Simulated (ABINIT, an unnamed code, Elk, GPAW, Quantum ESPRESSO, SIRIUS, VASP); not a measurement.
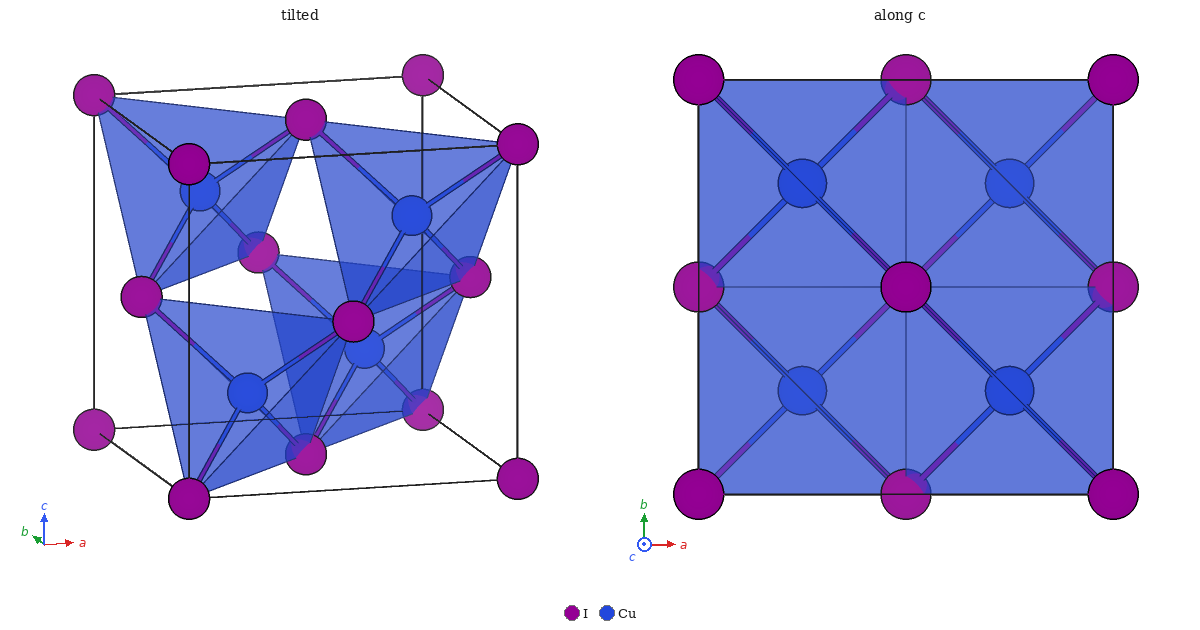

CuI, zinc blende type, space group F-43m (No. 216), a = 6.063 Å, b = 6.063 Å, c = 6.063 Å, α = 90.00°, β = 90.00°, γ = 90.00° (27.86 Å³/atom). The figure gives a polyhedral picture of the atoms, viewed slightly off an axis and along the c axis. Lines trace the edges of the conventional unit cell. The cell is a structure as deposited in the Crystallography Open Database.

The cell was scaled uniformly, at fixed shape and fractional positions, in eight programs or potential sets. Alike in all runs: functional PBE; k mesh 8 × 8 × 8 on the run's cell of 2 atoms; occupations fermi-dirac, width 0.05 eV; no spin polarisation; no spin-orbit coupling.

Energies from Quantum ESPRESSO (SSSP 1.3 efficiency):

| volume (Å³/atom) | E − E(lowest point) (meV/atom) |
| --- | --- |
| 26.188 | 21.76 |
| 26.745 | 11.05 |
| 27.302 | 4.15 |
| 27.859 | 0.58 |
| 28.417 | 0.00 |
| 28.974 | 2.01 |
| 29.531 | 6.35 |

Question: Fit a third-order Birch-Murnaghan equation of state to these points.

Answer: V0 = 28.26 Å³/atom (a0 = 6.092 Å), B0 = 39.5 GPa and B0′ = 5.3. V0 lies 1.4 % above the volume of the cell as given.

The same fit in all programs:

```tsv
program	V0 (Å³/atom)	a0 (Å)	B0 (GPa)	B0′
Quantum ESPRESSO (SSSP 1.3 efficiency)	28.26	6.092	39.5	5.3
VASP (PBE potentials, release 64 I, Cu)	28.12	6.082	38.9	5.3
unnamed-code LAPW (all-electron)	28.09	6.079	39.0	5.2
Elk (all-electron)	28.09	6.079	38.9	5.5
SIRIUS (PseudoDojo 0.4.1 standard)	28.16	6.085	39.8	5.2
GPAW (PAW data 1.2.1)	28.52	6.111	38.4	5.3
unnamed code (unnamed-code PAW soft_1)	?	?	?	?
ABINIT (JTH PAW PBE v2.0)	28.39	6.101	39.0	5.1
```

Question: Estimate the row of the unnamed code (unnamed-code PAW soft_1).

Answer: V0 = 28.06 Å³/atom, a0 = 6.078 Å, B0 = 39.0 GPa and B0′ = 5.3. The other rows span 28.09 to 28.52 Å³/atom and 38.4 to 39.8 GPa.

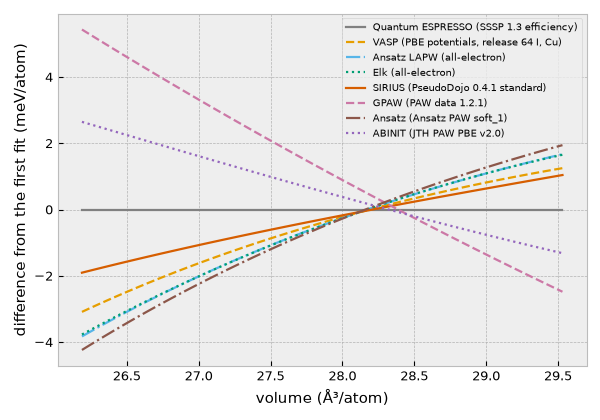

Each fitted curve, counted from its own minimum, less that of Quantum ESPRESSO (SSSP 1.3 efficiency). With one functional throughout, the spread comes from potentials, basis sets and numerical settings; B0′ is uncertain by a few tenths over so narrow a range.

Wall time of the runs with 2 atoms in the input: PBE equation of state in the unnamed code (2 runs), 20 s to 2.7 min each on one thread. Each time covers all that its run computed. The hosts were shared with other jobs. The unnamed code was a development build. The version of Quantum ESPRESSO was 7.5.
